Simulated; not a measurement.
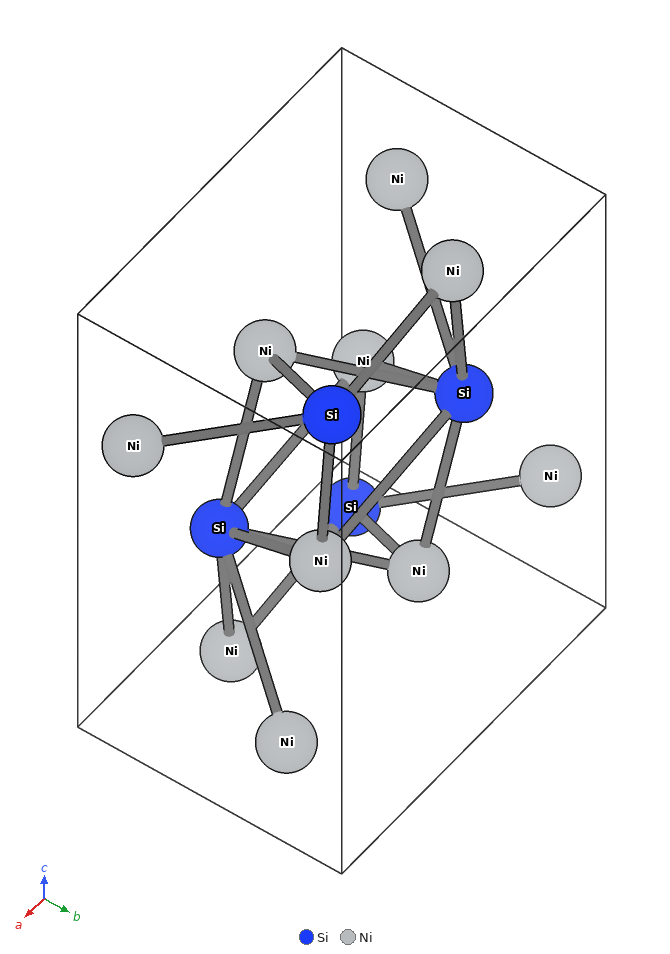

Figure: ball-and-stick view along [111]. The conventional unit cell is outlined; an atom on or near a face, edge or corner is repeated at each equivalent position.

The cell is given by a = 5.022 Å, b = 3.730 Å, c = 7.077 Å, α = 90.00°, β = 90.00°, γ = 90.00°.

Bonding distances used: Ni–Si up to 2.93 Å (cut-off distances).

> Determine the stoichiometry.

SiNi$_{2}$. The cell holds 4 Si, 8 Ni, counting shared atoms by their share.

> How do the bonded atoms link up through the crystal?

The bonds build a three-dimensional framework.

Provenance: a structure as deposited in the Crystallography Open Database. Earlier steps of the study, as a rule a relaxation of our own, may have changed the cell and positions, so they can lie some per cent off the listed ones. The program was used for an electronic-structure calculation on it.

A run of the PBE single point behind this (12 atoms in its input) took 5.5 min (wall time) on 2 threads of Intel Xeon at 2.5 GHz (Skylake/Cascade Lake), with a peak memory of 2.3 GiB. The host was shared, and the program was a development build.
